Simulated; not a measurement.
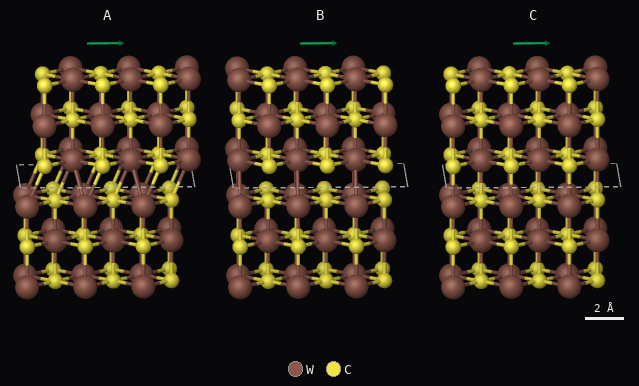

Energy scan for crystalline WC (Fm-3m), in which the crystal above a cut along the (0 0 1) plane of the conventional cell (between a plane of C/W below and one of C/W above, 2.19 Å apart) is slid rigidly by fractions of an in-plane lattice vector 3.10 Å long (a generalised stacking fault). One cut stands in each cell, which starts 8.8 Å high; nothing is relaxed, and the dashed outline marks the cut, the arrow on top the direction of slip. Style: ball-and-stick. Shown: the layers on both sides of the cut, from the side, nearly along the cut plane.

Method: DFT PBE, scalar-relativistic, plane waves, PAW. Settings: plane-wave cutoff 420 eV; k-point mesh 19 × 19 × 7; occupations gaussian; smearing width 0.15 eV; no spin polarisation. Energies (free energies at the smearing named) are counted from the relaxed crystal.

Q: Rank the frames from lowest to highest energy.

A: Lowest first: C (the slip 0.00, 0 mJ/m²), A (the slip 0.30, 1206 mJ/m²), B (the slip 0.50, 2147 mJ/m²). Over the whole scan: the curve starts and ends at zero, since a full lattice vector restores the crystal. Its highest computed point is 2147 mJ/m² at slip 0.50, which the unstable stacking-fault energy of this rigid path equals or slightly exceeds. No local minimum shows among the points, so there is no metastable fault on this line. The path is symmetric about half-way. Relaxation across the fault would lower the values.

Run times: 6 of the runs behind this (PBE single point; inputs of 8 atoms) needed 19 to 64 s of wall time each (median 62 s), on 2 threads of Arm Neoverse V1. Launch command: `dft run input.yaml --threads 2 --pin off --max-ram 5120MiB --backend cpu --events-out ev --progress --plain --runs-dir out`. The hosts were shared, so the times are rough. The program was a development build.
